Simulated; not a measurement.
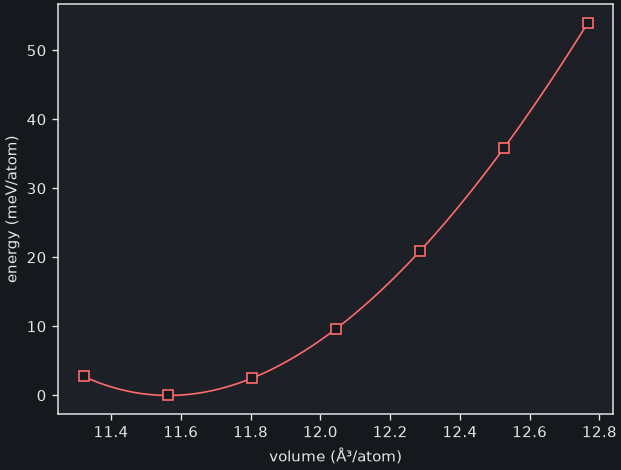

The plot gives the computed energy against volume for AlCu₃, space group Fm-3m (No. 225).

The given structure:
```
Cu Al
1.0
     0.00000    2.88801    2.88801
     2.88801    0.00000    2.88801
     2.88801    2.88801    0.00000
Cu Al
3 1
Direct
  0.75000 0.75000 0.75000
  0.25000 0.25000 0.25000
  0.50000 0.50000 0.50000
  0.00000 0.00000 0.00000
```

Calculation: plane-wave DFT, no spin polarisation; energies at scaled volumes of the given cell, shape and fractions fixed, counted from the fit's minimum, third-order Birch-Murnaghan fit. Level: LDA.

- k mesh: 8×8×8
- occupations: Fermi–Dirac
- smearing width: 0.05 eV
- potentials: built-in PAW
- wave cutoff: 420 eV
- density cutoff: 1680 eV

From this curve and the settings, what does the calculation give for the pressure at the same points?

The pressure falls from 3.74 GPa at volume 11.32 Å³/atom to −13.08 GPa at 12.77 Å³/atom, and changes sign near 11.56 Å³/atom.

```
volume (Å³/atom)  pressure (GPa)
           11.32            3.74
           11.56            0.03
           11.80           -3.25
           12.04           -6.17
           12.28           -8.76
           12.53          -11.05
           12.77          -13.08
```

Timing: the LDA equation of state behind this (4 atoms in its input) took 7.8 s of wall time on 2 threads of Intel Xeon Platinum 8488C (Sapphire Rapids). The host was shared, and the program was a development build.
